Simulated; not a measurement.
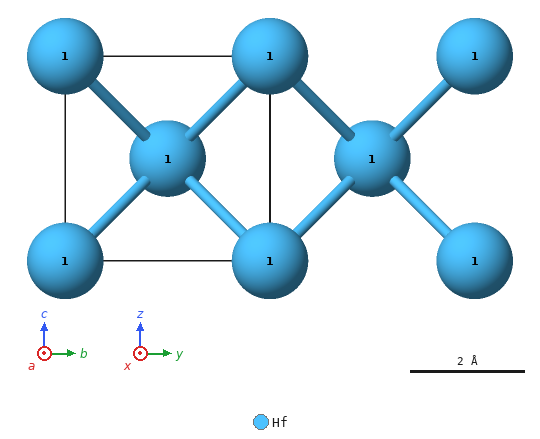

A scan of solid Hf (Im-3m): the cell is strained in shear in the yz plane, with the atoms kept at their fractional coordinates. x, y and z are the Cartesian axes of the input. The picture shows the reference cell. Style: ball-and-stick. Shown: the conventional cell (2 times the calculation's cell), repeated 2 × 2 × 1 with one cell outlined, along the a axis. Lengths and directions refer to the drawn axes.

All numbers below come from DFT r2SCAN, scalar-relativistic, plane waves, PAW. (plane-wave cutoff 500 eV; k-point mesh 18 × 18 × 18; occupations gaussian; smearing width 0.15 eV; no spin polarisation). Energies (free energies at the smearing named) are counted from the cell as listed in its source, which wasn't relaxed.

Input
```yaml
crystal:
  lattice:
    - [-1.805, 1.805, 1.805]
    - [1.805, -1.805, 1.805]
    - [1.805, 1.805, -1.805]
  atoms:
    - { symbol: Hf, position: [0.0, 0.0, 0.0] }
basis:
  ecutwfc: 500
kpoints:
  mp_grid: { grid: [18, 18, 18] }
hamiltonian:
  xc: r2scan
scf:
  occupations: { method: gaussian, width: 0.15 }
output:
  forces: true
  stress: true
  eigenvalues: true
  write_density: true
  write_potential: true
  elf: true
  volumetric_format: npy
```

Run as
```bash
dft run input.yaml --threads 1 --pin off --max-ram 2560MiB --backend cpu --events-out ev --progress --plain --runs-dir out
```

What energies does the calculation give (the strain: −0.0600, −0.0450, −0.0300, −0.0150, 0.0000, 0.0075, 0.0150, 0.0225, 0.0300, 0.0375, 0.0450, 0.0525, 0.0600)?

Answer.
```csv
engineering shear strain,E − E(ref) (meV/atom)
−0.0600,12.6
−0.0450,7.1
−0.0300,3.2
−0.0150,0.8
0.0000,0.0
0.0075,0.2
0.0150,0.8
0.0225,1.8
0.0300,3.2
0.0375,5.0
0.0450,7.1
0.0525,9.7
0.0600,12.6
```

Points that are alike by symmetry were computed once.

The lowest computed point lies at the strain 0.00 (0.0 meV/atom). The unrelaxed reference is under a pressure of −5.4 GPa. The distortion takes the space group from Im-3m to Fmmm. At the strain −0.06 the cell of the drawing goes b 3.610 → 3.612 Å, c 3.610 → 3.612 Å, α 90.0° → 93.4°.

As a plot (hollow markers are points alike by symmetry):

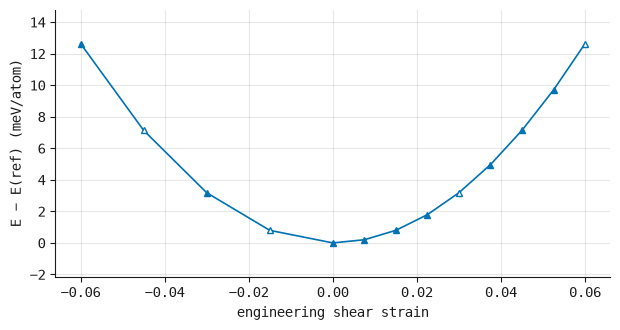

Timing: 9 of the runs behind this (r2SCAN single point) needed 14 to 67 s of wall time each (median 47 s), on one thread of Arm Neoverse V1. The hosts were shared with other jobs. The program was a development build.
